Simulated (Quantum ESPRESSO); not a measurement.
**Run report: BP, dielectric calculation (part 2 of 2)**

The same run, continued: BP (F-43m, 2 atoms in the cell); Kohn-Sham DFT of a periodic cell, RPBE with D3(BJ) two-body, JTH 2.0 PBE, no spin polarisation (Quantum ESPRESSO 7.5); cutoff 489.81 eV, 8×8×8 k-mesh, fermi-dirac of 0.05 eV. The structure derives from an entry of the Crystallography Open Database.

Geometry of the input (Å; fractional positions):
```
0.0000  2.2690  2.2690
2.2690  0.0000  2.2690
2.2690  2.2690  0.0000
P  0.7500  0.7500  0.7500
B  0.0000  0.0000  0.0000
```

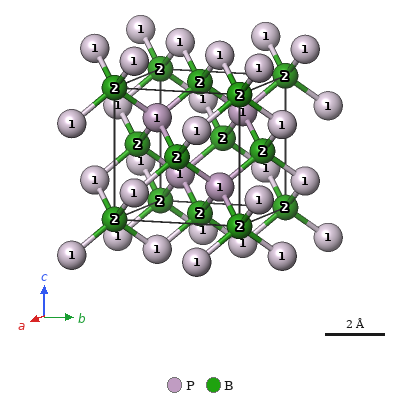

*The structure (ball-and-stick view of the cell 4 times as large as that of the calculation, set on its symmetry axes, seen slightly off an axis; neighbours outside the cell are drawn fainter; atoms are numbered from 1 in the order of the input).*

The program's output, continued:
```
     total energy              =     -67.53498705 Ry
     estimated scf accuracy    <       0.00000004 Ry

     iteration #  7     ecut=    36.00 Ry     beta= 0.50
     Davidson diagonalization with overlap
     ethr =  4.43E-10,  avg # of iterations =  3.1

     negative rho (up, down):  7.754E-04 0.000E+00

     total energy              =     -67.53498708 Ry
     estimated scf accuracy    <       0.00000004 Ry

     iteration #  8     ecut=    36.00 Ry     beta= 0.50
     Davidson diagonalization with overlap
     ethr =  4.43E-10,  avg # of iterations =  1.0

     negative rho (up, down):  7.754E-04 0.000E+00

     total energy              =     -67.53498708 Ry
     estimated scf accuracy    <          3.2E-09 Ry

     iteration #  9     ecut=    36.00 Ry     beta= 0.50
     Davidson diagonalization with overlap
     ethr =  3.99E-11,  avg # of iterations =  2.0

     negative rho (up, down):  7.754E-04 0.000E+00

     End of self-consistent calculation

          k = 0.0442 0.0442 0.0442 (   558 PWs)   bands (ev):

    -6.0713   8.7589   9.2164   9.2164  12.9089  12.9089  12.9745  16.9556
    21.2411

          k = 0.1326 0.1326-0.0442 (   565 PWs)   bands (ev):

    -5.6976   6.9770   8.0823   9.0377  13.2356  13.4734  13.9567  17.7283
    19.6737

          k = 0.2210 0.2210-0.1326 (   576 PWs)   bands (ev):

    -4.7892   4.0292   7.4277   8.3491  13.5655  13.9707  14.5204  18.7038
    19.6093

          k = 0.3094 0.3094-0.2210 (   579 PWs)   bands (ev):

    -3.4885   1.4255   7.1400   7.7505  13.3963  14.1724  14.3128  19.5813
    21.4719

          k =-0.3094-0.3094 0.3977 (   574 PWs)   bands (ev):

    -2.7991   0.4000   7.2267   7.4317  13.2888  14.0879  14.3202  19.6797
    22.7524

          k =-0.2210-0.2210 0.3094 (   583 PWs)   bands (ev):

    -3.9418   2.2100   7.4635   7.6451  13.3160  14.0943  14.6410  18.9753
    21.2006

          k =-0.1326-0.1326 0.2210 (   572 PWs)   bands (ev):

    -5.1469   5.0073   7.8689   8.3074  13.2108  14.0277  14.6204  17.9106
    20.1984

          k =-0.0442-0.0442 0.1326 (   567 PWs)   bands (ev):

    -5.8838   7.9121   8.5783   8.9313  12.5949  13.6606  13.7384  17.2782
    19.9440

          k = 0.2210 0.0442 0.0442 (   569 PWs)   bands (ev):

    -5.5108   6.9372   7.7593   8.1069  12.1163  14.8016  14.9344  16.6474
    19.9227

          k = 0.3094 0.1326-0.0442 (   574 PWs)   bands (ev):

    -4.7796   5.0510   6.4890   7.6391  12.4218  15.3713  15.8187  16.1247
    20.8274

          k = 0.3977 0.2210-0.1326 (   578 PWs)   bands (ev):

    -3.5863   2.4420   5.9858   6.9607  12.9105  15.1002  16.3391  16.9413
    21.9251

          k =-0.2210-0.3977 0.4861 (   574 PWs)   bands (ev):

    -2.4618   0.6972   5.6522   6.7692  13.1355  14.6716  16.2504  19.2552
    21.2040

          k =-0.1326-0.3094 0.3977 (   577 PWs)   bands (ev):

    -3.1436   1.7005   5.4823   7.2067  13.5529  14.4354  16.1516  18.5754
    21.1811

          k =-0.0442-0.2210 0.3094 (   575 PWs)   bands (ev):

    -4.4285   4.1553   5.7475   7.9727  13.5882  14.4947  15.8691  16.9411
    19.8065

          k = 0.0442-0.1326 0.2210 (   569 PWs)   bands (ev):

    -5.3277   5.9981   7.2841   8.5587  12.8909  14.3454  14.8013  17.2185
    19.7489

          k = 0.3977 0.0442 0.0442 (   574 PWs)   bands (ev):

    -4.2322   4.7237   6.2159   6.3176  11.2182  13.8274  17.5704  17.6280
    22.2008

          k = 0.4861 0.1326-0.0442 (   580 PWs)   bands (ev):

    -3.1998   3.1138   5.1113   5.8216  11.6839  13.5289  17.7332  18.9579
    23.1496

          k =-0.1326-0.4861 0.5745 (   575 PWs)   bands (ev):

    -1.9730   1.4575   3.9884   5.7748  12.1061  15.6174  17.2862  19.0402
    21.6444

          k =-0.0442-0.3977 0.4861 (   578 PWs)   bands (ev):

    -2.0329   1.5719   3.4183   6.2876  12.6784  16.4976  18.2657  18.9841
    19.1833

          k = 0.0442-0.3094 0.3977 (   572 PWs)   bands (ev):

    -3.2566   2.6207   4.3878   7.1473  13.5305  15.0422  17.0822  17.5928
    20.3743

          k = 0.1326-0.2210 0.3094 (   578 PWs)   bands (ev):

    -4.2632   3.1638   6.7419   7.8431  13.3896  14.3549  15.1975  17.8499
    20.6220

          k = 0.5745 0.0442 0.0442 (   577 PWs)   bands (ev):

    -2.3636   2.0708   5.1581   5.4552  10.8025  11.9117  20.2330  20.2712
    24.0278

          k =-0.0442-0.5745 0.6629 (   580 PWs)   bands (ev):

    -1.3645   1.0454   4.3540   5.1169  11.4028  12.4715  20.0516  20.9466
    22.9206

          k = 0.0442-0.4861 0.5745 (   575 PWs)   bands (ev):

    -1.3487   1.1931   3.2674   5.5760  11.9264  15.4201  18.3499  19.7512
    20.9716

          k = 0.1326-0.3977 0.4861 (   571 PWs)   bands (ev):

    -2.1468   0.9717   4.4732   6.4435  12.8416  15.5613  17.5075  19.0424
    20.0639

          k = 0.2210-0.3094 0.3977 (   579 PWs)   bands (ev):

    -2.9578   0.8854   6.5726   7.3012  13.4232  14.1265  15.0688  19.4904
    21.7281

          k =-0.6629 0.0442 0.0442 (   582 PWs)   bands (ev):

    -1.4425   0.9599   4.9564   5.2790  10.8111  11.4311  21.1201  21.1972
    24.2472

          k =-0.5745 0.1326-0.0442 (   579 PWs)   bands (ev):

    -2.2371   2.0152   4.6118   5.3377  11.4867  12.8342  18.9570  20.2441
    23.3377

          k =-0.4861 0.2210-0.1326 (   574 PWs)   bands (ev):

    -2.7945   1.8747   5.0324   6.2087  12.4488  15.8236  16.4236  17.7389
    22.3567

          k =-0.4861 0.0442 0.0442 (   574 PWs)   bands (ev):

    -3.3533   3.4078   5.5704   5.8041  10.9336  12.7203  18.9744  18.9809
    23.2900

          k =-0.3977 0.1326-0.0442 (   574 PWs)   bands (ev):

    -4.0635   4.1163   5.7617   6.6283  12.0029  14.5345  16.5318  17.5306
    22.0830

          k =-0.3094 0.0442 0.0442 (   574 PWs)   bands (ev):

    -4.9572   5.8981   6.9800   7.1049  11.6292  15.1841  16.1710  16.2611
    20.9756

          k = 0.1326 0.1326 0.1326 (   567 PWs)   bands (ev):

    -5.5131   5.9930   8.5555   8.5555  13.3824  13.7845  13.7845  18.3083
    20.1163

          k = 0.2210 0.2210 0.0442 (   570 PWs)   bands (ev):

    -4.9646   5.0429   6.5125   8.5824  13.9097  13.9334  14.8464  17.8524
    18.9032

          k = 0.3094 0.3094-0.0442 (   575 PWs)   bands (ev):

    -3.9142   3.3310   5.0162   7.8390  13.6292  14.9507  15.9228  18.0566
    19.0406

          k =-0.3094-0.3094 0.5745 (   574 PWs)   bands (ev):

    -2.6278   1.1762   4.9557   7.0629  12.9135  15.6412  16.0651  19.7886
    21.0413

          k =-0.2210-0.2210 0.4861 (   574 PWs)   bands (ev):

    -2.6145   1.1462   5.4253   6.6001  12.4511  16.1474  16.1757  17.7345
    22.0844

          k =-0.1326-0.1326 0.3977 (   577 PWs)   bands (ev):

    -3.9012   3.3088   6.2558   6.5661  12.2019  15.4333  16.3684  16.6254
    22.4568

          k = 0.3094 0.1326 0.1326 (   578 PWs)   bands (ev):

    -4.6056   4.1083   7.1753   7.4237  12.7207  15.0362  15.5821  16.6107
    21.3454

          k = 0.3977 0.2210 0.0442 (   575 PWs)   bands (ev):

    -3.7329   3.3513   5.0728   6.9652  13.2430  15.0789  15.8576  17.4015
    21.2888

          k =-0.2210-0.3977 0.6629 (   571 PWs)   bands (ev):

    -2.4960   2.0388   3.9066   6.1054  13.8257  14.9909  16.7271  18.8811
    20.8089

          k =-0.1326-0.3094 0.5745 (   570 PWs)   bands (ev):

    -1.8374   1.1675   4.0270   5.6154  13.3514  15.3694  17.5816  18.9946
    19.8292

          k =-0.0442-0.2210 0.4861 (   572 PWs)   bands (ev):

    -2.9044   2.6021   4.5121   5.9011  12.9429  14.8239  16.1613  18.9203
    22.3478

          k = 0.4861 0.1326 0.1326 (   576 PWs)   bands (ev):

    -3.0584   2.5725   5.0761   6.0851  11.7475  14.6037  17.7368  17.7407
    23.1280

          k =-0.1326-0.4861 0.7513 (   574 PWs)   bands (ev):

    -2.0058   1.8492   4.0686   5.0873  12.7312  14.2741  17.2166  20.1581
    21.7262

          k =-0.0442-0.3977 0.6629 (   576 PWs)   bands (ev):

    -1.1494   1.2754   3.4876   4.3577  14.0904  15.6294  16.7618  17.9668
    21.7711

          k = 0.0442-0.3094 0.5745 (   571 PWs)   bands (ev):

    -1.7217   1.5820   3.6019   5.0603  14.0608  15.3201  16.3623  19.2864
    20.6191

          k =-0.7513 0.1326 0.1326 (   575 PWs)   bands (ev):

    -1.3395   1.1025   3.6579   5.5876  11.2396  13.8012  19.7805  20.2843
    22.3271

          k =-0.6629 0.2210 0.0442 (   579 PWs)   bands (ev):

    -1.2438   1.1763   3.7967   4.6924  12.6240  13.9884  18.3680  19.8288
    21.9586

          k =-0.5745 0.1326 0.1326 (   576 PWs)   bands (ev):

    -2.1361   1.8151   4.1417   5.7551  11.4149  14.0635  18.8673  19.1097
    23.0154

          k = 0.2210 0.2210 0.2210 (   574 PWs)   bands (ev):

    -4.4438   3.0489   7.9446   7.9446  13.2726  14.1941  14.1941  19.4611
    20.8402

          k = 0.3094 0.3094 0.1326 (   576 PWs)   bands (ev):

    -3.7662   2.3440   6.1183   7.8167  13.6138  14.5458  14.9887  19.0184
    20.0003

          k =-0.3094-0.3094 0.7513 (   574 PWs)   bands (ev):

    -2.6678   2.0100   3.8131   6.9702  12.7644  16.3446  17.3039  18.9284
    19.9732

          k =-0.2210-0.2210 0.6629 (   573 PWs)   bands (ev):

    -1.6153   1.2911   3.1613   6.1749  11.8922  17.0670  18.0190  18.9338
    20.4499

          k = 0.3977 0.2210 0.2210 (   586 PWs)   bands (ev):

    -3.3114   1.5586   6.6786   6.9942  12.9310  14.9334  15.3115  18.2516
    21.8332

          k =-0.2210-0.3977 0.8397 (   572 PWs)   bands (ev):

    -2.4575   1.2845   4.8190   6.3201  13.5322  14.6146  17.5464  18.1142
    20.9060

          k =-0.1326-0.3094 0.7513 (   573 PWs)   bands (ev):

    -1.4738   1.3380   3.2822   5.2931  13.2257  16.2803  17.4734  18.2169
    20.5354

          k =-0.8397 0.2210 0.2210 (   574 PWs)   bands (ev):

    -1.9836   1.0544   4.1543   6.3197  12.0851  17.0927  17.1598  17.7735
    21.5197

          k = 0.3094 0.3094 0.3094 (   577 PWs)   bands (ev):

    -3.1307   0.7353   7.6191   7.6191  13.1451  14.0746  14.0746  19.5843
    23.0865

          k =-0.3094-0.3094 0.9281 (   575 PWs)   bands (ev):

    -2.6301   0.5544   6.2033   7.2295  13.1612  14.8737  14.8764  19.8915
    21.9735

     the Fermi energy is     9.9844 ev

!    total energy              =     -67.53498709 Ry
     total all-electron energy =       -67.534987 Ry
     estimated scf accuracy    <          3.4E-11 Ry
     smearing contrib. (-TS)   =      -0.00000000 Ry
     internal energy E=F+TS    =     -67.53498709 Ry

     The total energy is F=E-TS. E is the sum of the following terms:
     one-electron contribution =       7.26392733 Ry
     hartree contribution      =       1.25842704 Ry
     xc contribution           =      -6.64548736 Ry
     ewald contribution        =     -20.98323957 Ry
     DFT-D3 Dispersion         =      -0.16058980 Ry
     one-center paw contrib.   =     -48.26802472 Ry

     convergence has been achieved in   9 iterations

     negative rho (up, down):  7.754E-04 0.000E+00

     Forces acting on atoms (cartesian axes, Ry/au):

     atom    1 type  1   force =     0.00000000   -0.00000000   -0.00000000
     atom    2 type  2   force =    -0.00000000    0.00000000   -0.00000000

     Total force =     0.000000     Total SCF correction =     0.000000

     Computing stress (Cartesian axis) and pressure

     negative rho (up, down):  7.754E-04 0.000E+00
          total   stress  (Ry/bohr**3)                   (kbar)     P=     -154.63
  -0.00105119  -0.00000000  -0.00000000         -154.63       -0.00       -0.00
  -0.00000000  -0.00105119  -0.00000000           -0.00     -154.63       -0.00
  -0.00000000  -0.00000000  -0.00105119           -0.00       -0.00     -154.63

=------------------------------------------------------------------------------=
   JOB DONE.
=------------------------------------------------------------------------------=
```

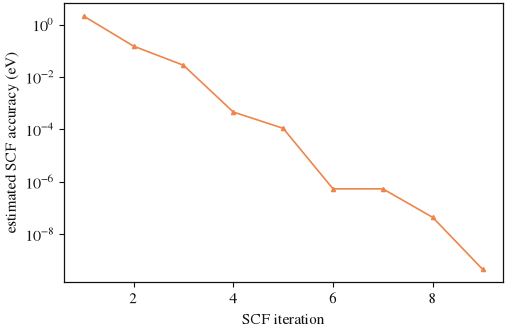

*Convergence of the self-consistent field: estimated SCF accuracy against the iteration.*

The field takes 9 iterations in all.

Summary:

| quantity | value |
| --- | --- |
| outcome | converged |
| space group (tolerance 0.01 Å) | F-43m (216) |
| electrons treated | 8 |
| free energy | −918.8603 eV |
| Fermi energy | 9.984 eV |
| gap on the k-point mesh | 1.59 eV |
| pressure | −15.46 GPa |
| largest force (length of the vector) | under 0.001 eV/Å |
| ε∞ (xx, yy, zz) | 9.19, 9.19, 9.19 |
| Born charges (mean of the diagonal) | P1 (0.49 e); B2 (−0.49 e) |
| wall time | 26 s |
| peak memory | 0.07 GiB |

Notes:

Also noted for this run: potentials made for another functional. Notes on the run: negative rho. Points of doubt noted for this run: potentials made for another functional. The cell is under a tension of 15.5 GPa at this level, so it is not at its volume of zero pressure.

Hardware: one thread of Intel Xeon 6975P-C (Granite Rapids). The host was shared with other jobs.
